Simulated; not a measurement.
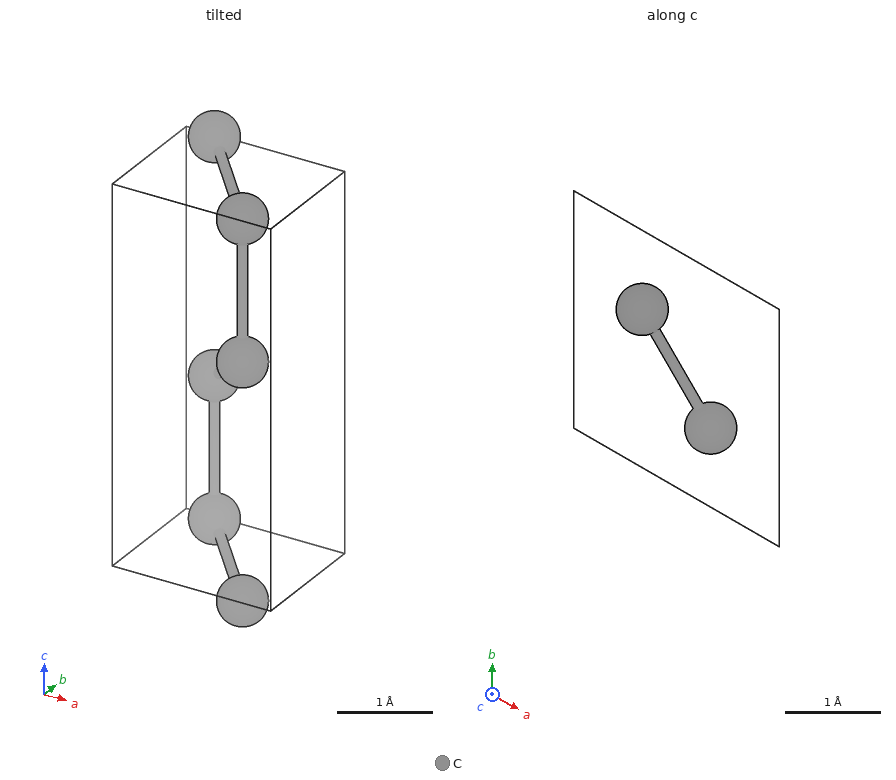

Ball-and-stick drawing of the structure, looking slightly off an axis and along the c axis. The frame is the conventional unit cell; atoms at its boundary are shown with their periodic copies. A few atoms beyond the faces are included.

C, space group P6_3/mmc (No. 194), a = 2.50 Å, b = 2.50 Å, c = 4.16 Å, α = 90.00°, β = 90.00°, γ = 120.00°.

Calculation details: DFT PBE, scalar-relativistic, plane waves, PAW; plane waves up to 420 eV, the zone sampled with 12×12×6 points, no spin polarisation.

### How large a gap does the method give, if there is one?

An insulator at this level, with a gap of 3.29 eV on the k-mesh (the true edges may lie between mesh points, so the gap can be somewhat smaller).

### State the electronic part of the dielectric constant.

ε∞ averages 5.7.

The structure was taken from an entry, possibly a prediction, of the Crystallography Open Database. The cell was then strained or its atoms displaced on purpose. It was run through an electronic-structure code as a DFT input.

Timing: the PBE phonon run behind this needed 22 s of wall time on one thread of AMD EPYC 9R45 (Zen 5), with a peak memory of 0.65 GiB. The command was `dft run input.yaml --threads 1 --pin off --max-ram 3072MiB --backend cpu --events-out ev --progress --plain --runs-dir out`. The host was shared, so the time is rough. The program was a development build.
